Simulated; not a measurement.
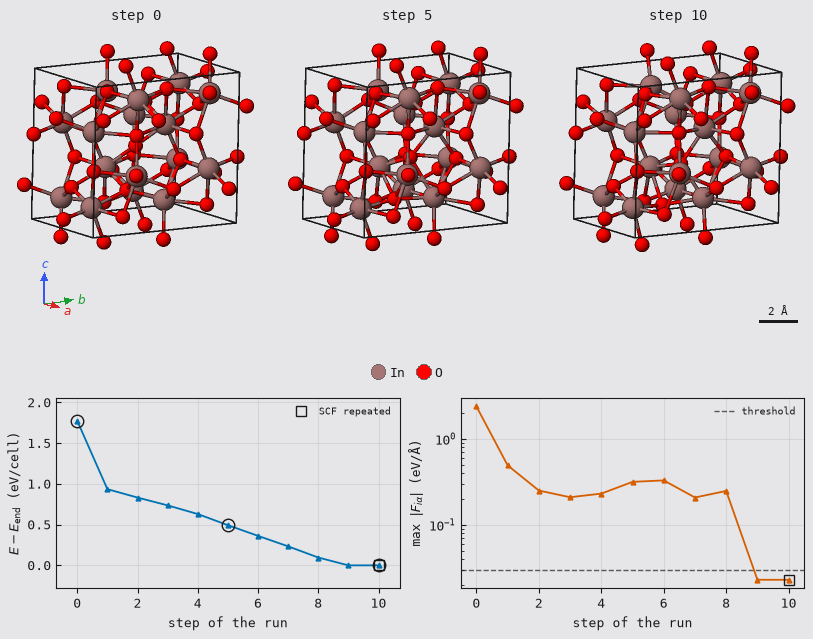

Frames of a relaxation of a defect cell of composition In₁₆O₂₅ (cell charge −2), marked on the history of the run. Style: ball-and-stick. Shown: the cell of the calculation (origin shifted), slightly off an axis.

Atoms near the defect were shaken at random by about 0.05 Å in each direction, so part of the fall in energy undoes that.

The calculation used DFT PBE, scalar-relativistic, plane waves, PAW. (plane-wave cutoff 420 eV; k-point mesh 2 × 2 × 2; occupations gaussian; smearing width 0.02 eV; mesh shifted by (0.5, 0.5, 0.5); no spin polarisation; atoms relaxed in a fixed cell; force threshold 0.03 eV/Å; at most 40 steps)

### Describe the path.

An O atom moves most: 1.20 Å roughly along [1 0 −1]. By element the largest moves are O 1.20 Å, In 0.31 Å. The cell doesn't change. Some distances before and after: In–O 3.748 → 2.291 Å, In–O 2.311 → 3.502 Å, In–O 3.259 → 2.218 Å, In–O 3.242 → 2.222 Å. New bonds form, among them: In–O (3.24 → 2.22 Å), In–O (3.26 → 2.22 Å), In–O (3.75 → 2.29 Å). Bonds break, among them: In–O (2.31 → 3.50 Å). Among the angles between lasting bonds that change: In–O–In 179.2° → 121.4°, O–In–O 84.2° → 115.7°, O–In–O 98.9° → 126.7°. The energy falls by 1.774 eV per cell of the calculation in 9 accepted moves (10 points after the start). Largest force component: 2.4 eV/Å at the start, 0.023 eV/Å at the end. 1 step only repeated the SCF at the same geometry. The run took 3.7 min on 8 threads of Arm Neoverse V1, on a shared host, peak memory 2.5 GiB. From step 0 to 5: an O atom moves most (0.82 Å), energy −1.281 eV per cell of the calculation. From step 5 to 10: an O atom moves most (0.76 Å), energy −0.493 eV per cell of the calculation.

| step | E − E(0), meV/atom | largest force component, eV/Å | note |
| --- | --- | --- | --- |
| 0 | 0.00 | 2.3886 |  |
| 1 | -20.45 | 0.4935 |  |
| 2 | -22.96 | 0.2515 |  |
| 3 | -25.31 | 0.2102 |  |
| 4 | -27.90 | 0.2316 |  |
| 5 | -31.23 | 0.3172 |  |
| 6 | -34.43 | 0.3299 |  |
| 7 | -37.58 | 0.2087 |  |
| 8 | -40.92 | 0.2487 |  |
| 9 | -43.26 | 0.0231 |  |
| 10 | -43.26 | 0.0231 | same geometry, SCF repeated |

Limits of the set-up: the periodic images lie only 8.1 Å apart, so the values are limited by the cell's size; the cell is charged, on a uniform background, and energies carry no finite-size correction.
